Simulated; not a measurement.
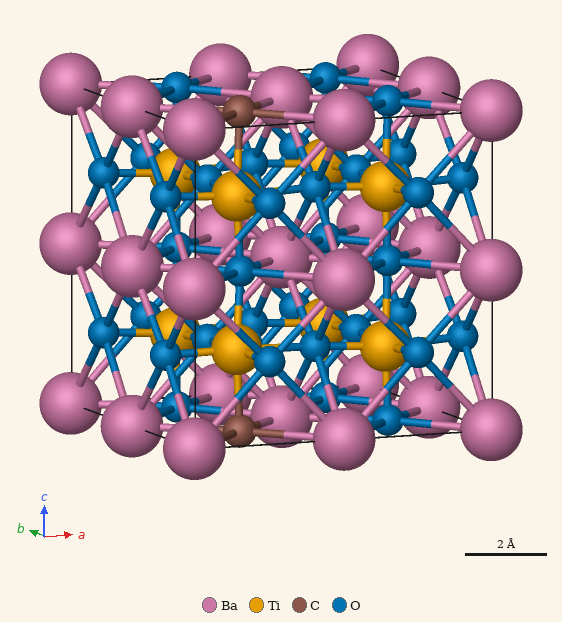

**Figure 1.** The structure (ball-and-stick view of the cell of the calculation, seen slightly off an axis). An atom can appear more than once, as a periodic image.

Single-point calculation of Ba8Ti8CO23 (charge −1) (part 1 of 4)

The run: single-point calculation of Ba8Ti8CO23 (defect cell, 40 atoms in the cell, total charge −1). Method and program: DFT PBE, scalar-relativistic, plane waves, PAW, spin-polarised.

The structure derives from an entry of the Crystallography Open Database.

The input:
```yaml
crystal:
  lattice:
    - [7.9996, 0.0, 0.0]
    - [0.0, 7.9996, 0.0]
    - [0.0, 0.0, 8.036]
  atoms:
    - { symbol: Ba, position: [-0.0050608035, -0.0049533865, 0.0023605617], spin: 0.2 }
    - { symbol: Ba, position: [-0.0056613567, -0.0054966882, 0.5026601343] }
    - { symbol: Ba, position: [-0.0050854627, 0.4992189826, 0.0016449269], spin: 0.2 }
    - { symbol: Ba, position: [-0.004126603, 0.4983734374, 0.5018375305] }
    - { symbol: Ba, position: [0.4990297327, -0.0049672242, 0.0016804137], spin: 0.2 }
    - { symbol: Ba, position: [0.498255155, -0.0039462999, 0.5018508333] }
    - { symbol: Ba, position: [0.4997350538, 0.4998874758, 0.0010756283], spin: 0.2 }
    - { symbol: Ba, position: [0.4979373904, 0.4980705663, 0.5012570742] }
    - { symbol: Ti, position: [0.2387815016, 0.238945066, 0.2642579295], spin: 0.2 }
    - { symbol: Ti, position: [0.2391075428, 0.2392483913, 0.7449443377], spin: 0.2 }
    - { symbol: Ti, position: [0.2407414763, 0.7403657999, 0.2448936985] }
    - { symbol: Ti, position: [0.2409119977, 0.7403015196, 0.7449160972] }
    - { symbol: Ti, position: [0.7402387553, 0.2408776457, 0.244835503] }
    - { symbol: Ti, position: [0.7401491474, 0.2410237209, 0.7449797319] }
    - { symbol: Ti, position: [0.7411725157, 0.7413423193, 0.245553518] }
    - { symbol: Ti, position: [0.7413565895, 0.7414875852, 0.7446637677] }
    - { symbol: C, position: [0.256073384, 0.2562713618, 0.0054189308], spin: 0.91 }
    - { symbol: O, position: [0.2600905911, 0.2603373071, 0.505527495] }
    - { symbol: O, position: [0.2527129079, 0.7544915711, 0.0106440155] }
    - { symbol: O, position: [0.2521976347, 0.7534958552, 0.5106891298] }
    - { symbol: O, position: [0.7543554261, 0.2528476879, 0.0106176782] }
    - { symbol: O, position: [0.7533495809, 0.2523147524, 0.5107233784] }
    - { symbol: O, position: [0.7524346455, 0.7526054119, 0.011462324] }
    - { symbol: O, position: [0.7530435405, 0.7531820643, 0.511281421] }
    - { symbol: O, position: [0.2525985124, 0.0055240866, 0.2584668938], spin: 0.2 }
    - { symbol: O, position: [0.2527475376, 0.0058160121, 0.7544103516], spin: 0.2 }
    - { symbol: O, position: [0.2524082245, 0.5082633778, 0.2564206557], spin: 0.2 }
    - { symbol: O, position: [0.2526416494, 0.508192028, 0.7555666735], spin: 0.2 }
    - { symbol: O, position: [0.7531404991, 0.0051482109, 0.2575469546] }
    - { symbol: O, position: [0.7531578025, 0.0051494364, 0.7579497744] }
    - { symbol: O, position: [0.7531423581, 0.506435729, 0.2578408433] }
    - { symbol: O, position: [0.7531886634, 0.5064569411, 0.7575966787] }
    - { symbol: O, position: [0.0053603236, 0.2527686511, 0.2584545761], spin: 0.2 }
    - { symbol: O, position: [0.0056525226, 0.2528484884, 0.7544268576], spin: 0.2 }
    - { symbol: O, position: [0.0050080416, 0.7532787654, 0.2575569848] }
    - { symbol: O, position: [0.0050304279, 0.7533291805, 0.7579234852] }
    - { symbol: O, position: [0.5081521258, 0.2525994636, 0.2564537821], spin: 0.2 }
    - { symbol: O, position: [0.5080011427, 0.252744279, 0.7555761563], spin: 0.2 }
    - { symbol: O, position: [0.5062631221, 0.7532648824, 0.2578532278] }
    - { symbol: O, position: [0.5063334751, 0.7532929936, 0.7575737556] }
magnetization:
  spin_polarized: true
total_charge: -1
basis:
  ecutwfc: 420
  fft_grid_basis: typed
kpoints:
  mp_grid: { grid: [2, 2, 2] }
hamiltonian:
  xc: pbe
  pseudopotentials: { kind: paw }
scf:
  occupations: { method: gaussian, width: 0.05 }
output:
  forces: true
  stress: false
  eigenvalues: true
  bader: true
  write_density: true
  volumetric_format: npy
  populations: true
```

Hardware: 4 threads of Arm Neoverse N1, 98 GiB of memory available, shared host.

Command:
```bash
dft run input.yaml --threads 4 --pin off --max-ram 10240MiB --backend cpu --events-out ev --progress --plain --runs-dir out
```

What the program printed:
```
Engine: dft, aarch64-unknown-linux-gnu
Pseudopotentials: kind: paw
Pseudopotential: Ba, paw, valence charge 10, recommended cutoff 420 eV (normal), Ba.paw
Pseudopotential: Ti, paw, valence charge 12, recommended cutoff 420 eV (normal), Ti.paw
Pseudopotential: C, paw, valence charge 4, recommended cutoff 420 eV (normal), C.paw
Pseudopotential: O, paw, valence charge 6, recommended cutoff 420 eV (normal), O.paw
Functional definition: PBE
  parameter kappa = 0.804
  parameter beta = 0.06672455060314922
  exchange = pbe_x(kappa = kappa, mu = beta*pi^2/3)
  correlation = pbe_c(beta = beta)
Crystal: 40 atoms, lattice volume = 514.253 Å³
Basis set: ecut = 420 eV, 10011 PW (Γ), exchange–correlation on 108×108×108 points (8 copies of the dense FFT grid, shifted against one another)
Bands: 202, of which v1, the nominal top of the filled ones, is band 160 counted from 1 (159 counted from 0)
Symmetry: 1 space group operations
Space group: P1 (ITA 1), of the structure as read, at distance tolerance 8.0e-5 Å
Magnetic group: BNS 1.1 (UNI 1), of the structure as read, at distance tolerance 8.0e-5 Å
k-points: 8
Non-local potential: Ba, projectors of the file, l = 0: 3, l = 1: 2, l = 2: 2, l = 3: 2
Non-local potential: Ti, projectors of the file, l = 0: 3, l = 1: 2, l = 2: 3, l = 3: 1
Non-local potential: C, projectors of the file, l = 0: 2, l = 1: 2, l = 2: 1
Non-local potential: O, projectors of the file, l = 0: 2, l = 1: 2, l = 2: 1
PAW form: soft (Blöchl's): semilocal exchange-correlation on the pseudo side does not see the compensation charge
PAW one-centre angular grid: Ba, 194 points (default); XC on 64 Gauss nodes
PAW one-centre angular grid: Ti, 590 points (default); XC on 64 Gauss nodes
PAW one-centre angular grid: C, 110 points (default); XC on 64 Gauss nodes
PAW one-centre angular grid: O, 110 points (default); XC on 64 Gauss nodes
Initial density: superposition of atomic densities (chi_scale 0.1, normalization cell, long waves kept (reshape's long-wave potential 0.14 eV rms))
Starting moments: Σ|m| = 3.71 μB on 15 of 40 sites
Initial wavefunctions: pseudopotential atomic-orbital guess
Functional: x = pbe(κ = 0.804, μ = 0.2195149727645171), c = pbe(β = 0.06672455060314922)
```

The run behind this (40 atoms in its input) needed 29 min on 4 threads of Arm Neoverse N1. The machine was shared, and the program was a development build.
